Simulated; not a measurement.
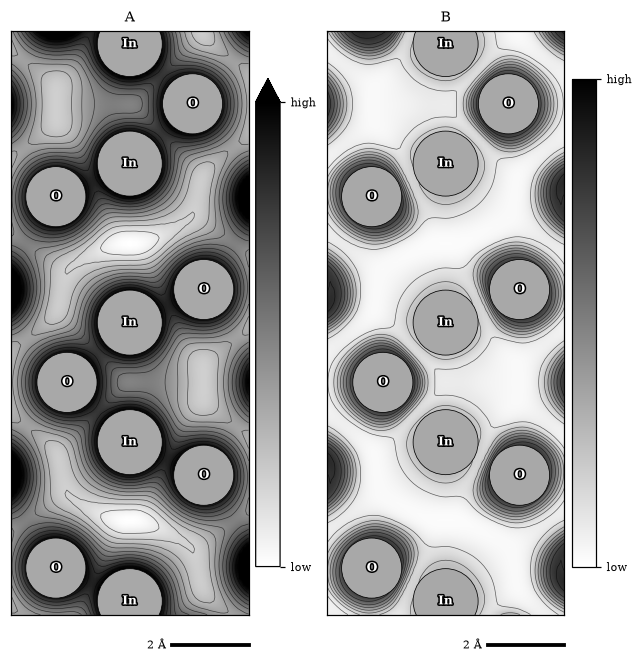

In₂O₃: 2 fields on the (100) plane of the conventional cell, with unlabelled colour scales. Grey discs cover the atomic cores.

Space group R-3c; computed pressure about −3 GPa in this cell.

Theory: Kohn-Sham DFT of a periodic cell, LDA, built-in PAW.

**Match the panels to the quantities (electron localisation function and valence pseudo-density).**

Panel A: valence pseudo-density. Panel B: electron localisation function. From the grid: In–O (2.12 Å): ρ at the midpoint is about 0.58 e/Å³; the ELF peaks at about 0.80 in the valence shell of O, 0.6 Å from its nucleus, and is about 0.15 at the midpoint: no localised pair shows between them. In–O (2.26 Å): ρ at the midpoint is about 0.43 e/Å³; the ELF peaks at about 0.85 in the valence shell of O, 0.6 Å from its nucleus, and is about 0.15 at the midpoint: no shared electron pair shows on this line.

Time and hardware: the LDA band structure behind this (10 atoms in its input) took 19 s of wall time on 4 threads of Arm Neoverse V1, with a peak memory of 0.78 GiB. The host was shared with other jobs. The program was a development build.
